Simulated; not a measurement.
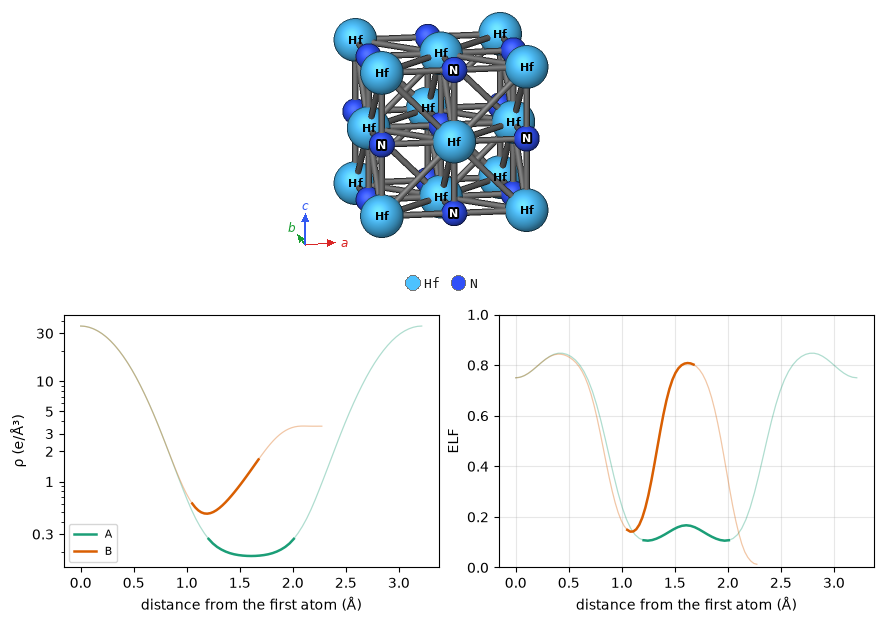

*HfN. Valence electron density and electron localisation function along straight lines between neighbouring atoms. Thin, pale parts lie inside the atomic spheres. The structure is drawn too.*

Space group Fm-3m; a cell that goes back to a database of computed crystals (as listed there, or changed since), not necessarily the ambient phase; computed without spin polarisation.

Method: DFT PBE, scalar-relativistic, plane waves, PAW.

Core electrons are frozen (PAW), and the valence fields are smoothed inside the atomic spheres.

```xyz
8
Lattice="4.5478 0.0000 0.0000 0.0000 4.5478 0.0000 0.0000 0.0000 4.5478" Properties=species:S:1:pos:R:3 pbc="T T T"
Hf    0.0000    0.0000    0.0000
Hf    2.2739    2.2739    0.0000
Hf    2.2739    0.0000    2.2739
Hf    0.0000    2.2739    2.2739
N     2.2739    0.0000    0.0000
N     0.0000    2.2739    0.0000
N     0.0000    0.0000    2.2739
N     2.2739    2.2739    2.2739
```

Which curve belongs to which contact (Hf–Hf and Hf–N)? The first atom named is at distance zero.

Curve A: Hf–Hf (3.22 Å): ρ is about 0.18 e/Å³ halfway; the ELF is about 0.15 at the midpoint; no localised pair shows between them. Curve B: Hf–N (2.27 Å): ρ is about 0.49 e/Å³ halfway; the ELF peaks at about 0.80 in the valence shell of N, 0.7 Å from its nucleus, and is about 0.15 at the midpoint: no localised pair shows between them.

Run time: a run of the PBE cell relaxation behind this (2 atoms in its input) took 34 s of wall time on one thread of Arm Neoverse V1, with a peak memory of 0.37 GiB. Command: `dft run input.yaml --threads 1 --pin off --max-ram 2560MiB --backend cpu --events-out ev --progress --plain --runs-dir out`. The host was shared, and the program was a development build.
